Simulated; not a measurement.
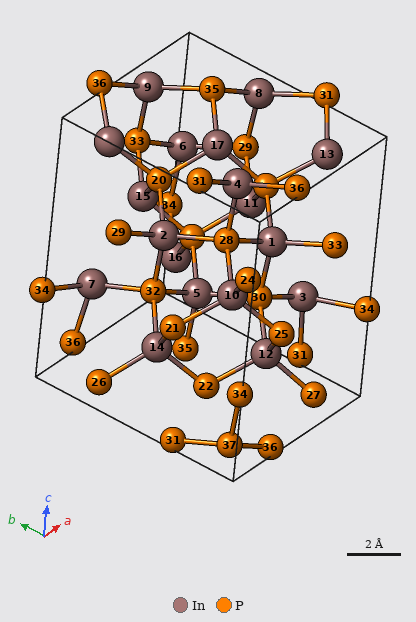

The input geometry (ball-and-stick view of the cell of the calculation, seen at an oblique angle; atoms are numbered from 1 in the order of the input). An atom can appear more than once, as a periodic image. Near neighbours in the periodic cell (some may lie outside the picture): In has 4 P at 2.54 to 2.76 Å; In has 5 P at 2.53 to 3.17 Å; P has 4 In at 2.53 to 2.61 Å; P has 4 In at 2.60 to 2.76 Å and 1 P at 2.33 to 2.35 Å; P has 6 In at 3.00 to 3.17 Å and 3 P at 2.33 to 2.35 Å.

**Geometry relaxation, with input and output: In$_{18}$P$_{19}$ (charge +1) (part 1 of 3)**

The run: geometry relaxation of In$_{18}$P$_{19}$ (defect cell, 37 atoms in the cell, total charge +1). Method and program: DFT PBE, scalar-relativistic, plane waves, PAW, no spin polarisation.

The structure derives from a Materials Project entry. It belongs to a series of runs on one base structure; here: P interstitial, charge +1, atoms relaxed at the host's cell. Figures and captions count atoms from 1; the log counts them from 0 in places.

The program's output:
```
Engine: dft, aarch64-unknown-linux-gnu
Pseudopotentials: kind: paw
Pseudopotential: In, paw, valence charge 13, recommended cutoff 420 eV (normal), In.paw
Pseudopotential: P, paw, valence charge 5, recommended cutoff 420 eV (normal), P.paw
Functional definition: PBE
  parameter kappa = 0.804
  parameter beta = 0.06672455060314922
  exchange = pbe_x(kappa = kappa, mu = beta*pi^2/3)
  correlation = pbe_c(beta = beta)
Crystal: 37 atoms, lattice volume = 952.216 Å³
Basis set: ecut = 420 eV, 18581 PW (Γ), exchange–correlation on 144×144×144 points (8 copies of the dense FFT grid, shifted against one another)
Bands: 201, of which v1, the nominal top of the filled ones, is band 164 counted from 1 (163 counted from 0)
Symmetry: 1 space group operations
Space group: P1 (ITA 1), of the structure as read, at distance tolerance 9.8e-5 Å
k-points: 4 of 8 (time reversal used)
Non-local potential: In, projectors of the file, l = 0: 2, l = 1: 2, l = 2: 2, l = 3: 2
Non-local potential: P, projectors of the file, l = 0: 2, l = 1: 2, l = 2: 2
PAW form: soft (Blöchl's): semilocal exchange-correlation on the pseudo side does not see the compensation charge
PAW one-centre angular grid: In, 590 points (default); XC on 64 Gauss nodes
PAW one-centre angular grid: P, 110 points (default); XC on 64 Gauss nodes
Initial density: superposition of atomic densities (neutral atoms scaled as one to the charged cell's electrons: chi_scale 0, normalization atom), corrected by the library's trained network
Initial wavefunctions: pseudopotential atomic-orbital guess
Functional: x = pbe(κ = 0.804, μ = 0.2195149727645171), c = pbe(β = 0.06672455060314922)
SCF iter   1: F=—  HF=-115132.069313 eV  |F-HF|=—  |Δ(HF+E_count)|=         —  Δρ=6.27e-3  dr2=5.06e-1  ethr=1.77e-3  ⟨swp⟩=8.0  Hψ=3858  notcnv=0  defer=22
preconditioner: auto → Resta (q_TF=auto, 2.284 Å⁻¹)  ε∞=3.7  [insulator: Δε(μ)=0.475 eV  Ē_g=13.160 eV  σ=0.010 eV  W_gap=1.00  n_scr=196 (ndim 8)  ℏωp=21.8 eV  f_vac=0.035  D(μ)=0.00/eV (n_scr^D=0)  ε∞_Penn≈3.7]
SCF iter   2: F=—  HF=-115131.878415 eV  |F-HF|=—  |Δ(HF+E_count)|=   1.91e-1  Δρ=1.58e-3  dr2=3.75e-2  ethr=1.54e-4  ⟨swp⟩=3.0  Hψ=1616  notcnv=0  defer=130
SCF iter   3: F=—  HF=-115131.865674 eV  |F-HF|=—  |Δ(HF+E_count)|=   1.27e-2  Δρ=5.21e-4  dr2=3.06e-3  ethr=1.14e-5  ⟨swp⟩=3.0  Hψ=1360  notcnv=0  defer=130
SCF iter   4: F=—  HF=-115131.865789 eV  |F-HF|=—  |Δ(HF+E_count)|=   1.15e-4  Δρ=1.64e-4  dr2=1.10e-3  ethr=9.32e-7  ⟨swp⟩=4.0  Hψ=1648  notcnv=0  defer=130
SCF iter   5: F=—  HF=-115131.865636 eV  |F-HF|=—  |Δ(HF+E_count)|=   1.53e-4  Δρ=5.52e-5  dr2=3.46e-5  ethr=3.37e-7  ⟨swp⟩=2.0  Hψ=900  notcnv=0  defer=130
SCF iter   6: F=-115131.865660 eV  HF=-115131.865659 eV  |F-HF|=1.04e-6  |Δ(HF+E_count)|=   2.26e-5  Δρ=1.64e-5  dr2=5.51e-6  ethr=4.76e-9  ⟨swp⟩=22.0  Hψ=8985  notcnv=0
SCF 1 converged in 6 iterations: F = -115131.865660 eV  dr2 = 5.51e-6
  greatest PAW one-centre occupation: 0.982 electrons in one spin orbital (limit 2), on the In atom at site 12 (counted from 0), in its partial waves of l = 2
relax step   1: F+E_penalty+E_count = -115131.86565984 eV  Δ(F+E_penalty+E_count) = +0.000e0 eV  max|allowed force component| = 5.040e-1 eV/Å  Δτ_max = 0.0000 Å  (6 SCF iters, dr2 threshold 1.56e-5 eV, accepted)
Initial density: handed on by an earlier stage of this run
Initial wavefunctions: those handed on with the density
iter 1 solved again at ethr=2.01e-5 eV; its pass at ethr=3.10e-3 eV (dr2=6.59e-2 eV) is discarded
SCF iter   1: F=—  HF=-115131.926108 eV  |F-HF|=—  |Δ(HF+E_count)|=         —  Δρ=3.01e-3  dr2=6.57e-2  ethr=2.01e-5  ⟨swp⟩=2.5  Hψ=2640  notcnv=0  defer=127
preconditioner: auto → Resta (q_TF=auto, 2.284 Å⁻¹)  ε∞=3.8  [insulator: Δε(μ)=0.464 eV  Ē_g=13.009 eV  σ=0.010 eV  W_gap=1.00  n_scr=196 (ndim 8)  ℏωp=21.8 eV  f_vac=0.034  D(μ)=0.00/eV (n_scr^D=0)  ε∞_Penn≈3.8]
SCF iter   2: F=—  HF=-115131.909139 eV  |F-HF|=—  |Δ(HF+E_count)|=   1.70e-2  Δρ=1.39e-3  dr2=1.42e-2  ethr=2.00e-5  ⟨swp⟩=3.0  Hψ=1155  notcnv=0  defer=127
SCF iter   3: F=—  HF=-115131.906564 eV  |F-HF|=—  |Δ(HF+E_count)|=   2.57e-3  Δρ=3.14e-4  dr2=1.49e-3  ethr=4.33e-6  ⟨swp⟩=3.0  Hψ=934  notcnv=0  defer=127
SCF iter   4: F=—  HF=-115131.906517 eV  |F-HF|=—  |Δ(HF+E_count)|=   4.76e-5  Δρ=9.36e-5  dr2=2.98e-4  ethr=4.55e-7  ⟨swp⟩=3.2  Hψ=1171  notcnv=0  defer=127
SCF iter   5: F=—  HF=-115131.906512 eV  |F-HF|=—  |Δ(HF+E_count)|=   5.22e-6  Δρ=4.02e-5  dr2=2.66e-5  ethr=9.10e-8  ⟨swp⟩=2.0  Hψ=932  notcnv=0  defer=127
SCF iter   6: F=-115131.906527 eV  HF=-115131.906529 eV  |F-HF|=2.20e-6  |Δ(HF+E_count)|=   1.73e-5  Δρ=1.55e-5  dr2=6.86e-6  ethr=4.84e-9  ⟨swp⟩=23.0  Hψ=8584  notcnv=0
SCF 2 converged in 6 iterations: F = -115131.906527 eV  dr2 = 6.86e-6
relax step   2: F+E_penalty+E_count = -115131.90652682 eV  Δ(F+E_penalty+E_count) = -4.087e-2 eV  max|allowed force component| = 2.640e-1 eV/Å  Δτ_max = 0.0786 Å  (6 SCF iters, dr2 threshold 1.59e-5 eV, accepted)
SCF iter   1: F=—  HF=-115131.937785 eV  |F-HF|=—  |Δ(HF+E_count)|=         —  Δρ=1.24e-3  dr2=1.02e-2  ethr=3.18e-5  ⟨swp⟩=4.0  Hψ=1837  notcnv=0  defer=129
preconditioner: auto → Resta (q_TF=auto, 2.284 Å⁻¹)  ε∞=3.8  [insulator: Δε(μ)=0.475 eV  Ē_g=13.005 eV  σ=0.010 eV  W_gap=1.00  n_scr=196 (ndim 8)  ℏωp=21.8 eV  f_vac=0.034  D(μ)=0.00/eV (n_scr^D=0)  ε∞_Penn≈3.8]
SCF iter   2: F=—  HF=-115131.935074 eV  |F-HF|=—  |Δ(HF+E_count)|=   2.71e-3  Δρ=5.82e-4  dr2=2.38e-3  ethr=3.11e-6  ⟨swp⟩=2.0  Hψ=1402  notcnv=0  defer=129
SCF iter   3: F=—  HF=-115131.935093 eV  |F-HF|=—  |Δ(HF+E_count)|=   1.89e-5  Δρ=1.25e-4  dr2=2.47e-4  ethr=7.25e-7  ⟨swp⟩=2.5  Hψ=1227  notcnv=0  defer=129
SCF iter   4: F=—  HF=-115131.935081 eV  |F-HF|=—  |Δ(HF+E_count)|=   1.20e-5  Δρ=4.04e-5  dr2=5.64e-5  ethr=7.52e-8  ⟨swp⟩=2.5  Hψ=979  notcnv=0  defer=129
SCF iter   5: F=-115131.935080 eV  HF=-115131.935078 eV  |F-HF|=2.07e-6  |Δ(HF+E_count)|=   3.08e-6  Δρ=1.63e-5  dr2=3.73e-6  ethr=1.33e-9  ⟨swp⟩=19.8  Hψ=8236  notcnv=0
SCF 3 converged in 5 iterations: F = -115131.935080 eV  dr2 = 3.73e-6
relax step   3: F+E_penalty+E_count = -115131.93507979 eV  Δ(F+E_penalty+E_count) = -2.855e-2 eV  max|allowed force component| = 5.078e-2 eV/Å  Δτ_max = 0.0276 Å  (5 SCF iters, dr2 threshold 4.36e-6 eV, accepted)
SCF iter   1: F=—  HF=-115131.936503 eV  |F-HF|=—  |Δ(HF+E_count)|=         —  Δρ=5.58e-4  dr2=2.10e-3  ethr=8.44e-6  ⟨swp⟩=4.0  Hψ=1837  notcnv=0  defer=129
preconditioner: auto → Resta (q_TF=auto, 2.284 Å⁻¹)  ε∞=3.8  [insulator: Δε(μ)=0.477 eV  Ē_g=13.000 eV  σ=0.010 eV  W_gap=1.00  n_scr=196 (ndim 8)  ℏωp=21.8 eV  f_vac=0.034  D(μ)=0.00/eV (n_scr^D=0)  ε∞_Penn≈3.8]
SCF iter   2: F=—  HF=-115131.936079 eV  |F-HF|=—  |Δ(HF+E_count)|=   4.24e-4  Δρ=2.67e-4  dr2=3.92e-4  ethr=6.40e-7  ⟨swp⟩=2.2  Hψ=1466  notcnv=0  defer=129
SCF iter   3: F=—  HF=-115131.936052 eV  |F-HF|=—  |Δ(HF+E_count)|=   2.74e-5  Δρ=7.60e-5  dr2=7.45e-5  ethr=1.20e-7  ⟨swp⟩=2.0  Hψ=992  notcnv=0  defer=129
SCF iter   4: F=—  HF=-115131.936588 eV  |F-HF|=—  |Δ(HF+E_count)|=   5.37e-4  Δρ=1.85e-5  dr2=8.03e-6  ethr=2.27e-8  ⟨swp⟩=2.8  Hψ=902  notcnv=0  defer=129
SCF iter   5: F=—  HF=-115131.936588 eV  |F-HF|=—  |Δ(HF+E_count)|=   9.68e-8  Δρ=5.39e-6  dr2=4.64e-7  ethr=2.45e-9  ⟨swp⟩=3.0  Hψ=1007  notcnv=0  defer=129
SCF iter   6: F=—  HF=-115131.936589 eV  |F-HF|=—  |Δ(HF+E_count)|=   2.47e-7  Δρ=2.24e-6  dr2=1.04e-7  ethr=3.05e-11  ⟨swp⟩=20.0  Hψ=6687  notcnv=0
SCF iter   7: F=-115131.936589 eV  HF=-115131.936589 eV  |F-HF|=1.99e-9  |Δ(HF+E_count)|=   5.14e-8  Δρ=7.61e-7  dr2=1.71e-8  ethr=3.05e-11  ⟨swp⟩=10.0  Hψ=4796  notcnv=0
SCF 4 converged in 7 iterations: F = -115131.936589 eV  dr2 = 1.71e-8
relax step   4: F+E_penalty+E_count = -115131.93658873 eV  Δ(F+E_penalty+E_count) = -1.509e-3 eV  max|allowed force component| = 1.367e-2 eV/Å  Δτ_max = 0.0166 Å  (7 SCF iters, accepted)
```

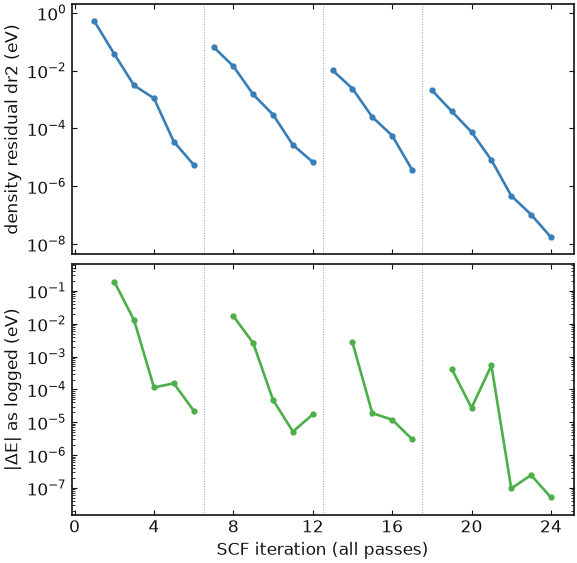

Convergence of the self-consistent field: density residual dr2 and size of the energy change against the SCF iteration. The dotted lines part the SCF passes of the relaxation: geometry steps, rejected trials and re-solves on a re-selected basis. The passes take 6, 6, 5 and 7 iterations.

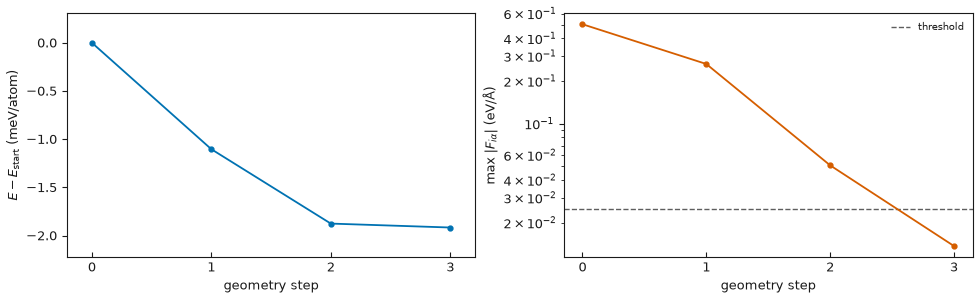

Progress of the relaxation, step by step (the first geometry is step 0 here and step 1 in the log).

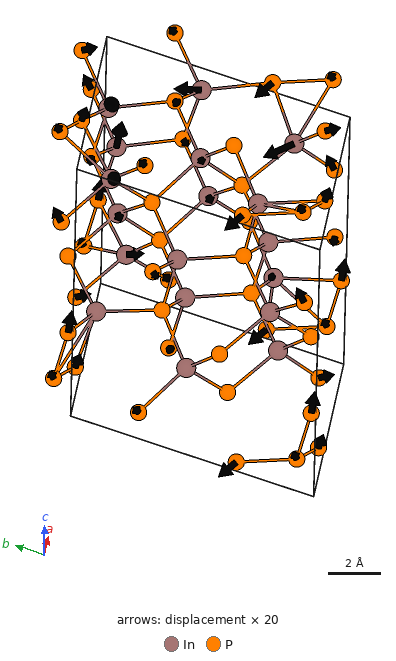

The starting structure with the displacements as black arrows, magnified 20 times (ball-and-stick view of the cell of the calculation, with bonded neighbours outside it, seen at an oblique angle). Over 3 geometry steps the energy falls by 1.9 meV per atom. Largest force component: 0.5 eV/Å at the start, 0.014 eV/Å at the end. The largest move is that of In13, 0.067 Å. By element the largest moves are In 0.067 Å, P 0.047 Å. The cell doesn't change. Among the contacts that change: In13–P37 2.995 → 3.056 Å, In13–P19 2.612 → 2.556 Å, In16–P34 2.602 → 2.651 Å, In13–P27 2.534 → 2.577 Å. Among the angles that change: In6–P33–In9 113.3° → 110.2°, In13–P24–In18 108.0° → 110.7°, P24–In13–P27 113.1° → 110.7°. (Atoms are counted from 1 in the order of the input.)

```
SCF converged after 7 iterations
Free energy (F): -115131.936589 eV
Harris-Foulkes:  -115131.936589 eV  (|F-HF|=1.99e-9)
Internal energy: -115131.936589 eV  (E = F + TS)
E sigma→0 (E₀):  -115131.936589 eV
Fermi energy:    7.396823 eV
--- Per-component energies (eV) ---
  E_band       = -1032.217167
  E_kinetic    = 5685.036206
  E_local      = -25628.193399  (includes V_loc(G=0)·N_el)
  E_nonlocal   = 7255.376598
  E_hartree    = 10097.993059
  E_xc         = -5024.049080
  E_vxc        = -2916.838867  (∫ρ·V_xc dr)
  E_paw        = -85618.694072  (= ΣΔE_a)
  E_vpaw       = -5623.583330  (= ΣTr[D̂ρ^β])
  E_aug_tail   = 0.000521  (compensation charges beyond the density's cutoff)
  E_ewald      = -21899.406422
  E_smearing   = -0.000000  (= −TS)
  E_closure    = -0.000000  (closes the sum)
  E_deformation_potential = 12.684864  (in the stress; not in F)
  Σ components = -115131.936589   (vs F -115131.936589, Δ=0.00e0)
--- Forces (eV/Å), atoms counted from 1 ---
  atom   1  In    -0.00023781    -0.00025820    -0.00063413
  atom   2  In     0.00062235     0.00046548    -0.00021897
  atom   3  In    -0.00221769     0.00113116     0.00395664
  atom   4  In     0.00268951     0.00116459     0.00390242
  atom   5  In     0.00115981     0.00115308     0.00018900
  atom   6  In    -0.01158289    -0.00612801     0.00431714
  atom   7  In     0.00016440    -0.00437804     0.00398041
  atom   8  In    -0.00075717     0.01108275     0.00402035
  atom   9  In     0.01035472    -0.00616005     0.00396812
  atom  10  In     0.00056611    -0.00027574    -0.00283199
  atom  11  In     0.00027965     0.00013628     0.00075117
  atom  12  In    -0.00148193     0.00073076    -0.00293162
  atom  13  In     0.00037396    -0.00926446     0.00290889
  atom  14  In    -0.00027218     0.00038527    -0.00277586
  atom  15  In    -0.00000471     0.00001693     0.00100806
  atom  16  In     0.00930205     0.00559178     0.00265980
  atom  17  In    -0.00136745    -0.00064227     0.00080617
  atom  18  In    -0.00943113     0.00518495     0.00374331
  atom  19  P      0.00047201     0.00123836    -0.00001964
  atom  20  P      0.00021766     0.00037773     0.00035891
  atom  21  P      0.00115064     0.00090934     0.00055903
  atom  22  P     -0.00104966    -0.00040794     0.00111811
  atom  23  P      0.00026070    -0.00008588     0.00082899
  atom  24  P     -0.00314980    -0.00158314     0.00259811
  atom  25  P      0.00076960    -0.00042091     0.00216377
  atom  26  P      0.00045562     0.00232722     0.00118872
  atom  27  P      0.00316698    -0.00178222     0.00189656
  atom  28  P     -0.00032975     0.00017590    -0.00114207
  atom  29  P      0.00088038    -0.00045949    -0.00086716
  atom  30  P      0.00093435    -0.00092150    -0.00067539
  atom  31  P      0.00035801    -0.01366660    -0.00684019
  atom  32  P     -0.00072172     0.00005602    -0.00046929
  atom  33  P     -0.00012604     0.00046606    -0.00063995
  atom  34  P      0.01296660     0.00694747    -0.00715308
  atom  35  P      0.00020557     0.00020269    -0.00161836
  atom  36  P     -0.01254378     0.00656730    -0.00729804
  atom  37  P     -0.00208387     0.00011799    -0.01081075
  max |Σ_I F_I| component: 6.92e-6 eV/Å
--- Charged-cell corrections in eV (Makov–Payne, q = +1.000 e, ε = [13.895, 13.895, 14.908]) ---
  F (periodic)     = -115131.936589  (uncorrected; the corrections below are reported, never added to it)
  E_corr1          = +0.146663  (monopole, q²α_M/2ε̄L, of the cell on which ε is isotropic)
  F Makov-Payne    = -115131.789926  (F + E_corr1; no measured alignment; for a localised charge, not one spread in a band: unchecked)
  no potential alignment in this run, which stands beside a crystal: run the host's input off dft write-host-input, and read the two finished runs by dft place-levels (neither reads a slab, a wire or a sheet, whose cell leaves a vacuum)
--- Band table (eV) ---
```

Timing: the PBE relaxation behind this (37 atoms in its input) took 3.3 min (wall time) on 4 threads of Arm Neoverse V1, with a peak memory of 3.5 GiB. The command was `dft run input.yaml --threads 4 --pin off --max-ram 10240MiB --backend cpu --events-out ev --progress --plain --runs-dir out`. The machine was shared, so the time is rough. The program was a development build.
